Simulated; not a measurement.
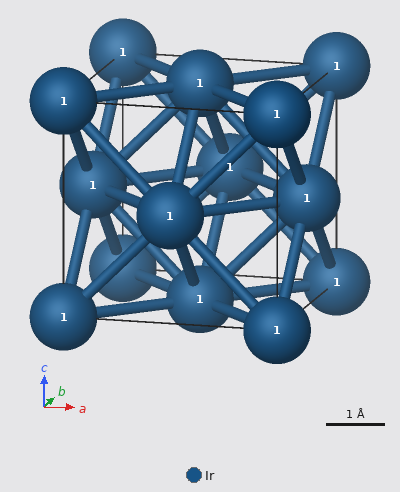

**Figure 1.** The structure (ball-and-stick view of the cell 4 times as large as that of the calculation, set on its symmetry axes, seen slightly off an axis; atoms are numbered from 1 in the order of the input). Near neighbours in the crystal (not all of them lie inside the picture): Ir has 12 Ir at 2.72 Å.

Single-point calculation of Ir

The run: single-point calculation of Ir (Fm-3m, 1 atom in the cell). Method and program: DFT, r2SCAN, plane waves, PAW, Ueff = 20 eV on Ir d, no spin polarisation.

The structure derives from a Materials Project entry. Some settings of this run were made unusual or wrong on purpose. Figures and captions count atoms from 1; the log counts them from 0 in places.

### Log
```
Ir: projections on atomic orbitals take those of the free atom [Kr 4d10 4f14] 5s2 5p6 5d7 6s2, of charge +0.00 (hamiltonian.pseudopotentials.projection_atoms); the dataset's partial waves leave at most 8.4e-5 of an orbital's norm unspanned inside its sphere
Engine: dft, x86_64-unknown-linux-gnu
Pseudopotentials: kind: paw
Pseudopotential: Ir, paw, valence charge 17, recommended cutoff 500 eV (meta_gga), Ir.paw
Functional definition: r2SCAN
  parameter k0 = 0.174
  parameter k1 = 0.065
  parameter a1 = 4.9479
  exchange = r2scan_x(k0 = k0, k1 = k1, a1 = a1)
  correlation = r2scan_c
Crystal: 1 atoms, lattice volume = 14.202 Å³
Basis set: ecut = 500 eV, 339 PW (Γ), exchange–correlation on 80×80×80 points (64 copies of the dense FFT grid, shifted against one another)
Bands: 13, of which v1, the nominal top of the filled ones, is band 9 counted from 1 (8 counted from 0)
Symmetry: 48 space group operations
Space group: Fm-3m (ITA 225), of the structure as read, at distance tolerance 2.4e-5 Å
k-points: 195 of 5832
Non-local potential: Ir, projectors of the file, l = 0: 3, l = 1: 2, l = 2: 2, l = 3: 1
PAW form: soft (Blöchl's): semilocal exchange-correlation on the pseudo side does not see the compensation charge
PAW frozen core: Ir, regenerated for the run's functional (the file was generated under x = pbe(κ = 0.804, μ = 0.2195149727645171), c = pbe(β = 0.06672455060314922))
PAW one-centre angular grid: Ir, 590 points (default); XC on 160 Gauss nodes
Initial density: superposition of atomic densities (chi_scale 0.1, normalization cell)
Initial wavefunctions: pseudopotential atomic-orbital guess
Functional: x = r2scan, c = r2scan; τ floored in thin density (d = 2e-4 eV/Å³)
iter 1 solved again at ethr=4.12e-4 eV; its pass at ethr=3.10e-3 eV (dr2=7.00e-2 eV) is discarded
SCF iter   1: F=—  HF=-11931.772382 eV  |F-HF|=—  |Δ(HF+E_count)|=         —  Δρ=3.44e-2  dr2=6.93e-2  dr2_τ=6.49e-2  ethr=4.12e-4  ⟨swp⟩=1.0  Hψ=17620  notcnv=0
preconditioner: auto → none  [metal: Δε(μ)=0.017 eV  Ē_g=17.490 eV  σ=0.100 eV  W_gap=0.09  n_scr=0 (ndim 8)  ℏωp=29.6 eV  f_vac=0.000  D(μ)=0.99/eV (n_scr^D=14)]
SCF iter   2: F=—  HF=-11933.142051 eV  |F-HF|=—  |Δ(HF+E_count)|=    1.37e0  Δρ=3.60e-2  dr2=6.40e-2  dr2_τ=5.31e-3  ethr=4.07e-4  ⟨swp⟩=2.4  Hψ=4283  notcnv=0
SCF iter   3: F=—  HF=-11934.238794 eV  |F-HF|=—  |Δ(HF+E_count)|=    1.10e0  Δρ=1.22e-2  dr2=1.38e-2  dr2_τ=3.46e-3  ethr=3.76e-4  ⟨swp⟩=2.2  Hψ=6062  notcnv=0  defer=85
SCF iter   4: F=—  HF=-11934.248374 eV  |F-HF|=—  |Δ(HF+E_count)|=   9.58e-3  Δρ=8.59e-3  dr2=6.38e-3  dr2_τ=2.34e-3  ethr=8.12e-5  ⟨swp⟩=2.0  Hψ=6355  notcnv=0  defer=82
SCF iter   5: F=—  HF=-11934.255302 eV  |F-HF|=—  |Δ(HF+E_count)|=   6.93e-3  Δρ=2.95e-3  dr2=2.26e-4  dr2_τ=4.89e-5  ethr=3.76e-5  ⟨swp⟩=2.2  Hψ=3640  notcnv=0  defer=82
SCF iter   6: F=—  HF=-11934.257672 eV  |F-HF|=—  |Δ(HF+E_count)|=   2.37e-3  Δρ=1.42e-3  dr2=6.20e-5  dr2_τ=1.60e-5  ethr=1.33e-6  ⟨swp⟩=2.4  Hψ=5308  notcnv=0  defer=82
SCF iter   7: F=—  HF=-11934.258409 eV  |F-HF|=—  |Δ(HF+E_count)|=   7.37e-4  Δρ=4.04e-4  dr2=4.84e-6  dr2_τ=2.71e-7  ethr=3.65e-7  ⟨swp⟩=1.9  Hψ=3267  notcnv=0  defer=81
SCF iter   8: F=—  HF=-11934.258471 eV  |F-HF|=—  |Δ(HF+E_count)|=   6.16e-5  Δρ=5.09e-5  dr2=8.95e-8  dr2_τ=5.70e-9  ethr=5.88e-10  ⟨swp⟩=5.0  Hψ=11034  notcnv=0
SCF iter   9: F=-11934.258472 eV  HF=-11934.258472 eV  |F-HF|=1.57e-8  |Δ(HF+E_count)|=   1.01e-6  Δρ=7.07e-6  dr2=1.70e-9  dr2_τ=1.16e-10  ethr=5.27e-10  ⟨swp⟩=3.8  Hψ=7244  notcnv=0
SCF 1 converged in 9 iterations: F = -11934.258472 eV  dr2 = 1.70e-9
  greatest PAW one-centre occupation: 1.006 electrons in one spin orbital (limit 2), on the Ir atom at site 0 (counted from 0), in its partial waves of l = 1
```

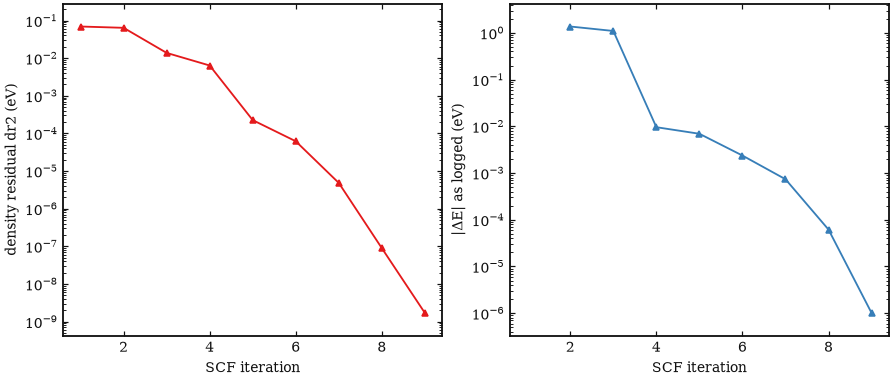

**Figure 2.** Convergence of the self-consistent field: density residual dr2 and size of the energy change against the SCF iteration. The residual falls at every step.

```
SCF converged after 9 iterations
Free energy (F): -11934.258472 eV
Harris-Foulkes:  -11934.258472 eV  (|F-HF|=1.57e-8)
Internal energy: -11934.254677 eV  (E = F + TS)
E sigma→0 (E₀):  -11934.256574 eV
Entropy (-TS):   -0.003795 eV (-3.795 meV/atom)
Fermi energy:    21.126098 eV
--- Per-component energies (eV) ---
  E_band       = -140.624600
  E_kinetic    = 635.949482
  E_local      = -1100.012913  (includes V_loc(G=0)·N_el)
  E_nonlocal   = 77.829320
  E_hartree    = 430.415777
  E_xc         = -256.716096
  E_vxc        = -334.941026  (∫ρ·V_xc dr)
  E_hubbard    = 12.711294  (on-site DFT+U / exact-exchange correction)
  E_vhub       = -57.686850  (the Hubbard potential's part of the band-sum identity)
  E_paw        = -9252.453471  (= ΣΔE_a)
  E_vpaw       = -243.271392  (= ΣTr[D̂ρ^β])
  E_aug_tail   = -0.000018  (compensation charges beyond the density's cutoff)
  E_vtau       = 20.676585  (kinetic-family band-sum trace: ∫τ·v_τ [+ j·A + Jᵃ·Aᵃ] dr)
  E_ewald      = -2481.661158
  E_core_change = -0.316894  (= ΣΔE_core)
  E_smearing   = -0.003795  (= −TS)
  E_closure    = -0.000000  (closes the sum)
  Σ components = -11934.258472   (vs F -11934.258472, Δ=0.00e0)
--- Forces (eV/Å), atoms counted from 1 ---
  atom   1  Ir    -0.00000000    -0.00000000    -0.00000000
  max |Σ_I F_I| component: 3.29e-32 eV/Å
--- Stress (GPa, compression-positive) ---
       11.748376       0.000000      -0.000000
        0.000000      11.748376      -0.000000
        0.000000      -0.000000      11.748376
  P = ⅓ Tr σ = 11.7484 GPa (117.484 kbar)
--- Band table (eV; the first three rows and the last of 195) ---
  k-point 0: bands = ["-67.8399", "-23.8809", "-23.8809", "-23.8809", "14.3177", "15.5574", "15.5574", "17.5066", "17.5066", "17.5066", "39.6708", "45.5449", "45.5449"]
  k-point 1: bands = ["-67.8376", "-23.9097", "-23.8849", "-23.8849", "14.4599", "15.5116", "15.5116", "17.4285", "17.5751", "17.5751", "39.9265", "44.8965", "45.7867"]
  k-point 2: bands = ["-67.8316", "-23.9919", "-23.8964", "-23.8964", "14.8292", "15.3639", "15.3639", "17.2713", "17.8003", "17.8003", "40.6308", "43.5614", "46.4931"]
  k-point 194: bands = ["-67.7536", "-24.5487", "-24.4573", "-24.2967", "10.2445", "15.4227", "15.9141", "17.1110", "23.2836", "34.0198", "34.5374", "35.9118", "39.9083"]
Occupation matrices written to [file]
```

The run was set up as follows.

### Input
```yaml
crystal:
  lattice:
    - [0.0, 1.9220887788, 1.9220887788]
    - [1.9220887788, 0.0, 1.9220887788]
    - [1.9220887788, 1.9220887788, 0.0]
  atoms:
    - { symbol: Ir, position: [0.0, 0.0, 0.0] }
basis:
  ecutwfc: 500
kpoints:
  mp_grid: { grid: [18, 18, 18] }
hamiltonian:
  xc: r2scan
  hubbard: { sites: [{ species: Ir, l: d, u_eff: 20.0 }] }
scf:
  occupations: { method: gaussian, width: 0.1 }
  max_iter: 100
output:
  forces: true
  eigenvalues: true
  stress: true
```

Command:
```bash
dft run input.yaml --threads 8 --pin off --max-ram 20480MiB --backend cpu --events-out ev --progress --plain --runs-dir out
```

### Outcome

- outcome: converged
- space group (tolerance 0.01 Å): Fm-3m (225)
- electrons treated: 17
- free energy: −11934.2585 eV
- Fermi energy: 21.126 eV
- gap on the k-point mesh: none (metallic)
- pressure: 11.75 GPa
- largest force (length of the vector): under 0.001 eV/Å
- hardware: 8 threads of Intel Xeon @ 2.70GHz, 189 GiB of memory available, shared host
- wall time: 2.4 s (CPU time 11 s)
- peak memory: 0.4 GiB

### What went wrong

A setting was made wrong on purpose: an enormous or negative U (`hamiltonian.hubbard`). Such a U lies far outside the physical range. The program still converged; that alone doesn't make its numbers results for the intended system.
